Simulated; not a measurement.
```
CELL_PARAMETERS angstrom
2.14238 -2.14238 0.00000
2.14238 2.14238 0.00000
0.00000 0.00000 4.48353
ATOMIC_POSITIONS crystal
Ta 0.50000 0.50000 0.00000
Ta 0.00000 0.00000 0.50000
N 0.00000 0.00000 0.00000
N 0.50000 0.50000 0.50000
```

Space group I4/mmm; changed on purpose from its base cell (strain -0.030 along x and y, +0.015 along z, atoms carried along); computed pressure about 19 GPa in this cell.

The calculation used DFT PBE, scalar-relativistic, plane waves, PAW.

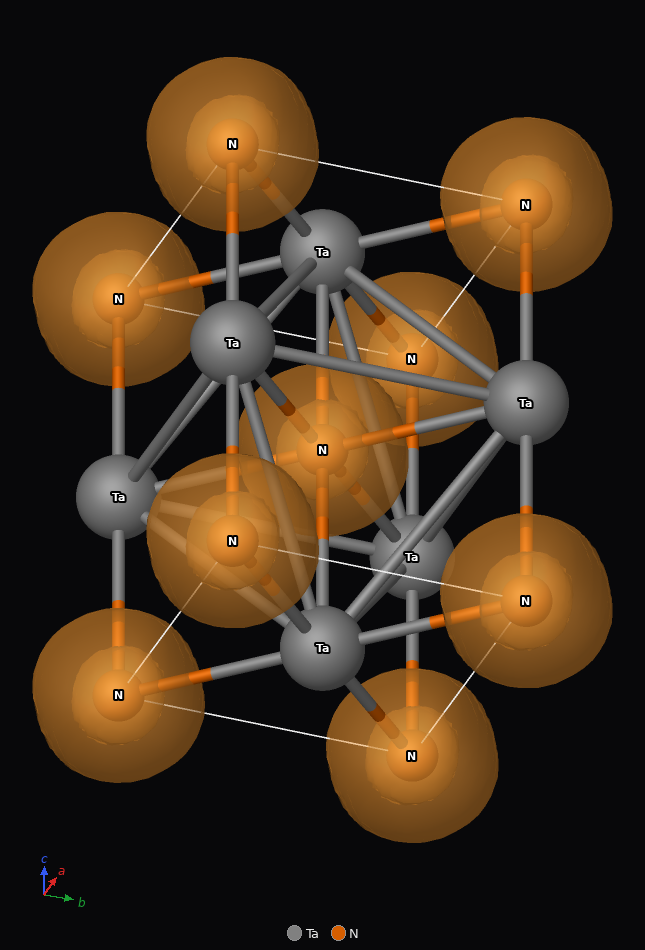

TaN. Isosurface of the ELF at 0.7 (orange), seen at an oblique angle. Only the valence region is drawn (cores and ρ < 0.01 e/Å³ removed). Sticks mark near contacts.

In a PAW calculation such maps are meaningful between the atoms, not at the nuclei.

> What do the ELF domains correspond to?

The surface consists of two regions wrapped around N (the valence shell of each), counted in one cell of 4 atoms. Any copies at cell faces, edges or corners count once. Along the contacts the grid gives the following. Ta–N (2.14 Å): the ELF peaks at about 0.80 in the valence shell of N, 0.6 Å from its nucleus, and is about 0.15 at the midpoint; no shared electron pair shows on this line. Ta–Ta (3.03 Å): the ELF is about 0.20 at the midpoint: no shared electron pair shows on this line.

> Does the calculation make it a metal, or give it a gap?

It has no gap at the Fermi level in this calculation; for some compounds with open d or f shells that is a failure of the functional, or of the magnetic order tried, and not a property.

Time and hardware: the PBE single point behind this (2 atoms in its input) took 13 s of wall time on 2 threads of Intel Xeon Platinum 8259CL (Skylake/Cascade Lake), with a peak memory of 0.62 GiB. Command: `dft run input.yaml --threads 2 --pin off --max-ram 5120MiB --backend cpu --events-out ev --progress --plain --runs-dir out`. The host was shared, so the time is rough. The program was a development build.
